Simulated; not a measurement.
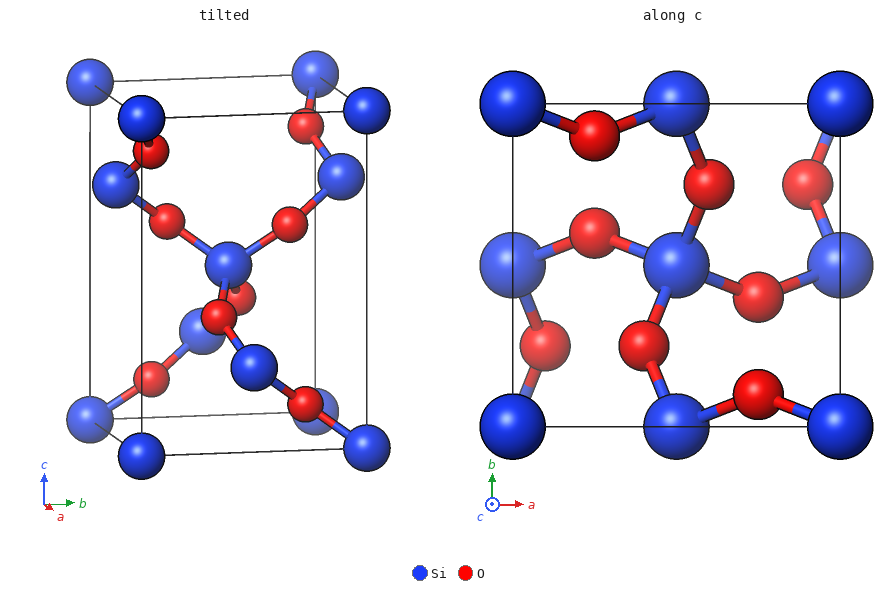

Structure drawing (ball-and-stick), viewed slightly off an axis and along the c axis. Atoms at the boundary of the drawn cell (a repeat of the simulation cell) (the box) are drawn once for each face, edge or corner they touch.

SiO$_{2}$, a = 5.00 Å, b = 4.92 Å, c = 7.29 Å, α = 90.00°, β = 90.00°, γ = 90.00°.

Calculation details: unnamed code, DFT LDA, scalar-relativistic, plane waves, PAW; a cutoff energy of 420 eV, k-points about 0.22 Å⁻¹ apart, Gaussian smearing of 0.05 eV, no spin polarisation.

Metal or not?

Answer. An insulator at this level, with a gap of 5.67 eV on the k-mesh (the true edges may lie between mesh points, so the gap can be somewhat smaller).

Under what pressure is the structure?

Answer. The computed pressure is -2.4 GPa (stretched: it would shrink). The stress isn't hydrostatic: its largest component is 4.3 GPa in size.

The initial geometry was a structure as deposited in the Crystallography Open Database. The cell was then strained or its atoms displaced on purpose. It was run through an electronic-structure code as a DFT input.

Time and hardware: the LDA single point behind this (6 atoms in its input) took 7.8 s on one thread of Intel Xeon 6975P-C (Granite Rapids), with a peak memory of 0.43 GiB. The command was `dft run input.yaml --threads 1 --pin off --max-ram 2560MiB --backend cpu --events-out ev --progress --plain --runs-dir out`. The host was shared, and the program was a development build.
